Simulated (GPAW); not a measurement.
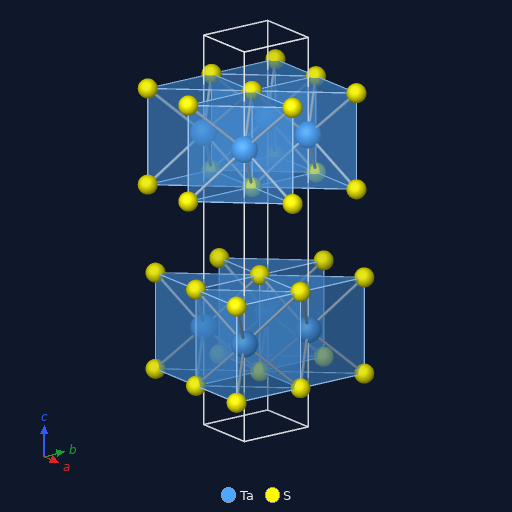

System: TaS₂, space group P6_3/mmc (No. 194). The picture shows the conventional cell.

Input of the run:
```
from ase.eos import EquationOfState
from ase.io import Trajectory
from ase.spacegroup import crystal
from ase.units import GPa
from gpaw import GPAW, PW

# Ta 2b
# S 4f
atoms = crystal(['Ta', 'S'],
                basis=[[0.0, 0.0, 0.75],
                       [0.3333333333, 0.6666666667, 0.37346722]],
                spacegroup=194, setting=1,  # P6_3/mmc
                cellpar=[3.33852022, 3.33852022, 12.55107349, 90.0, 90.0, 120.0],
                primitive_cell=True)

traj = Trajectory('eos.traj', 'w')
volumes, energies = [], []
for x in [0.94, 0.96, 0.98, 1.0, 1.02, 1.04, 1.06]:
    a = atoms.copy()
    a.set_cell(atoms.cell * x**(1 / 3), scale_atoms=True)
    calc = GPAW(mode=PW(600),
                xc='PBE',
                kpts={'size': (6, 6, 2), 'gamma': True},
                occupations={'name': 'fermi-dirac', 'width': 0.05},
                setups={'S': 'v3'},
                nbands=-20,
                convergence={'density': 1e-05, 'energy': 1e-05},
                maxiter=150,
                txt=f'eos-{x:.2f}.txt')
    a.calc = calc
    energies.append(a.get_potential_energy(force_consistent=True))
    volumes.append(a.get_volume())
    p = -a.get_stress()[:3].mean() / GPa
    calc.write(f'eos-{x:.2f}.gpw')
    traj.write(a)
    print(f'{x:.2f} {volumes[-1]:10.4f} A^3 {energies[-1]:14.6f} eV {p:9.3f} GPa', flush=True)

v0, e0, B = EquationOfState(volumes, energies, eos='birchmurnaghan').fit()
print(f'V0 = {v0:.4f} A^3, E0 = {e0:.6f} eV, B0 = {B / GPa:.2f} GPa')
```

Command:
```bash
OMP_NUM_THREADS=1 python run.py
```

How it was computed, with GPAW 26.7.0: PAW DFT in plane waves, on a grid or in atomic orbitals, no spin polarisation; energies at scaled volumes of the given cell, shape and fractions fixed, counted from the fit's minimum, third-order Birch-Murnaghan fit. Level: PBE.

k mesh 6×6×2; occupations Fermi–Dirac; smearing width 0.05 eV; potentials GPAW PAW data sets (gpaw data 1.2.1), newer versions; wave cutoff 600 eV; program settings basis pw.

Predict the energy and pressure against volume. The volume takes the values 18.98, 19.38, 19.79, 20.19, 20.60, 21.00, 21.40 Å³/atom.

A third-order Birch–Murnaghan fit gives V0 = 20.48 Å³/atom, B0 = 123 GPa and B′ = 4.2. The energy is 47.86 meV/atom at volume 18.98 Å³/atom and 14.91 meV/atom at 21.40 Å³/atom; the lowest computed point is at volume 20.60 Å³/atom (0.26 meV/atom), and no other minimum shows. The pressure falls from 10.94 GPa at volume 18.98 Å³/atom to −4.96 GPa at 21.40 Å³/atom, and changes sign near 20.48 Å³/atom.

```csv
volume (Å³/atom),energy (meV/atom),pressure (GPa)
18.98,47.86,10.94
19.38,24.60,7.56
19.79,9.43,4.51
20.19,1.55,1.77
20.60,0.26,-0.71
21.00,4.91,-2.95
21.40,14.91,-4.96
```

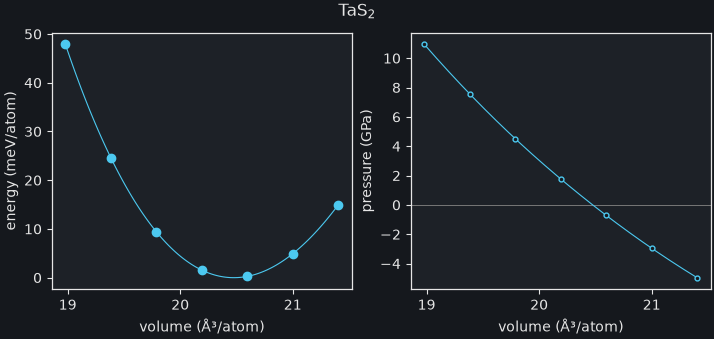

Caveats: coarse k mesh; shape and atomic fractions are frozen while scaling, which makes layered, chain and framework solids too stiff.

The PBE equation of state behind this (6 atoms in its input) took 6.2 min (wall time) on one thread of Arm Neoverse V1. The host was shared with other jobs.
